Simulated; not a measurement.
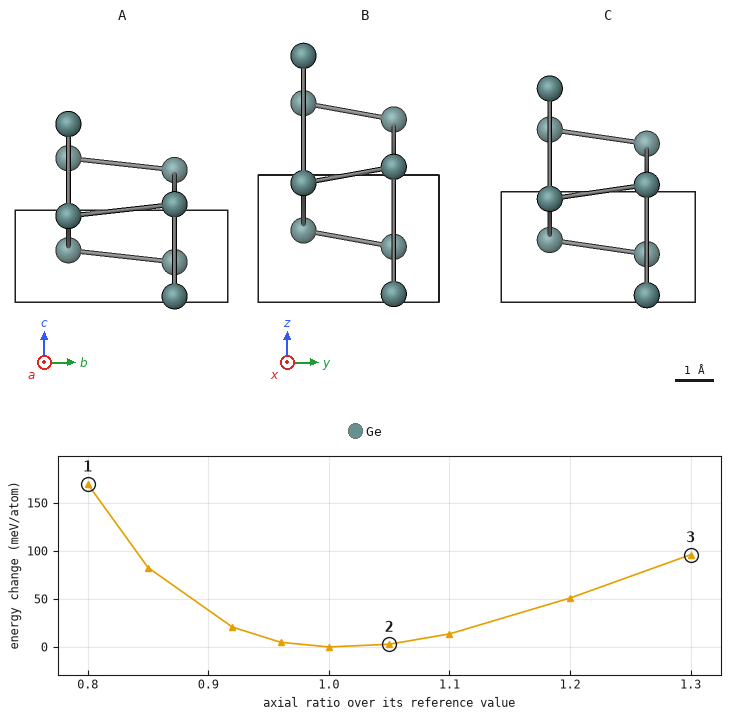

Energy scan for crystalline Ge (Imma), in which the ratio of the cell's length along z to its lengths across, counted as 1 for the reference, is changed at fixed volume (a c/a path), with the atoms kept at their fractional coordinates. x, y and z are the Cartesian axes of the input. The frames are shuffled; the numbered points of the plot belong to them. A ball-and-stick model of the conventional cell (2 times the calculation's cell), repeated 1 × 1 × 2 with one cell outlined, seen along the a axis. Lengths and directions refer to the drawn axes.

The calculation used DFT r2SCAN, scalar-relativistic, plane waves, PAW. (plane-wave cutoff 500 eV; k-point mesh 22 × 22 × 22; occupations gaussian; smearing width 0.15 eV; no spin polarisation). Energies (free energies at the smearing named) are counted from the cell as listed in its source, which wasn't relaxed.

Which frame belongs to which numbered point?

Point 1 is frame A (the relative ratio 0.80, 169.7 meV/atom); 2 is frame C (the relative ratio 1.05, 2.8 meV/atom); 3 is frame B (the relative ratio 1.30, 96.1 meV/atom). The lowest computed point lies at the relative ratio 1.00 (0.0 meV/atom). The end points stand at 169.7 meV/atom (0.80) and 96.1 meV/atom (1.30). The unrelaxed reference is under a pressure of −1.4 GPa. The distortion keeps the space group Imma. At the relative ratio 1.30 the cell of the drawing goes a 4.992 → 4.574 Å, b 5.302 → 4.858 Å, c 2.874 → 3.423 Å.

Cost: 9 of the runs behind this (r2SCAN single point; inputs of 2 atoms) took 71 to 95 s of wall time each (median 76 s), on one thread of Intel Xeon at 2.7 GHz. Launch command: `dft run input.yaml --threads 1 --pin off --max-ram 2560MiB --backend cpu --events-out ev --progress --plain --runs-dir out`. The hosts were shared with other jobs. The program was a development build.
